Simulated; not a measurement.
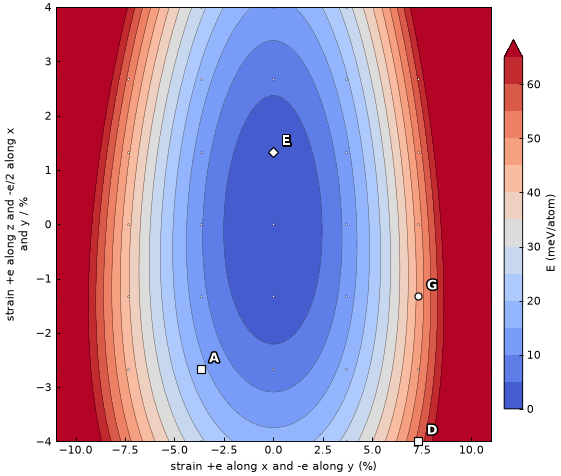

CaO (P6_3/mmc, No. 194; 4 atoms in the cell). 
- The energy is mapped over two homogeneous strains (x along [1 0 0], y along [1 2 0], z along [0 0 1] of the conventional cell).
- First axis: strain +e along x and -e along y. Second axis: strain +e along z and -e/2 along x and y.
- Nothing is relaxed (fractional coordinates fixed).
- Grid: 7 × 7 points.
- Points are written as (first, second).
- All energies are given in meV/atom relative to the lowest grid point.
- Theory: DFT PBE, scalar-relativistic, plane waves, PAW. Settings: cutoff 520 eV, k-mesh 9×9×6 in the order of the run's cell vectors, gaussian smearing 0.05 eV, no spin polarisation.

Drawn: filled contours, dots at the grid points, one colour for all values above the top of the scale, lettered points. Between grid points the surface is interpolated.

**Which space group has the cell at each letter?**

A: Cmcm; D: Cmcm; E: P6_3/mmc; G: Cmcm.

**What kind of point is each of A, G: minimum, saddle, maximum or slope?**

A: on a slope; G: on a slope. (In these two coordinates alone; a stationary point may lie a little off the grid point.)

The run behind this (4 atoms in its input) took 12 min (wall time) on one thread of Arm Neoverse N1. The command was `dft run input.yaml --threads 1 --pin off --max-ram 2048MiB --backend cpu --events-out ev --progress --plain --runs-dir out`. The host was shared, so the time is rough. The program was a development build.
